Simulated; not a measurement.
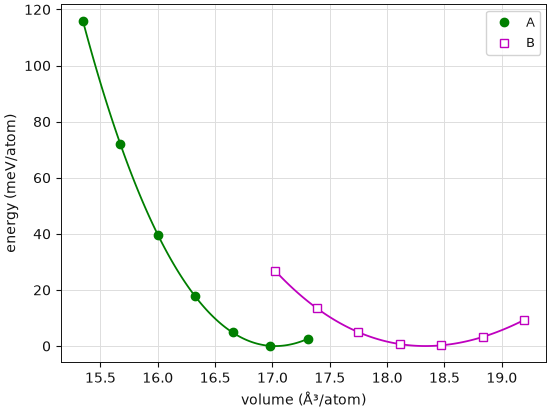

The figure compares two calculations of the energy against volume, each curve from its own zero. The first is for LuAl₃, space group Pm-3m (No. 221).

The cell holds 4 atoms.

Calculation: plane-wave DFT, no spin polarisation; energies at scaled volumes of the given cell, shape and fractions fixed, counted from the fit's minimum, third-order Birch-Murnaghan fit. Level: PBE.

k mesh 7×7×7; occupations Fermi–Dirac; smearing width 0.05 eV; potentials built-in PAW; wave cutoff 420 eV; density cutoff 1680 eV.

In the second, Al is replaced by Pt on all its sites, which gives LuPt₃ in the same structure.

Which of A and B is the second calculation, and what did the change do?

A. The equilibrium volume falls from 18.33 to 17.02 Å³/atom (−7.1 %) and the bulk modulus rises from 80.2 to 181.7 GPa (+127 %).

For LuPt₃, limits of the calculation: spin-orbit coupling left out, heavy elements.

V0 and the bulk modulus come from third-order Birch–Murnaghan fits.

Of two timed runs behind this (PBE equation of state; inputs of 4 atoms), the shorter took 13 s of wall time and the longer 20 s, on 2 threads of Intel Xeon at 2.7 GHz. The hosts were shared, so the times are rough. The program was a development build.
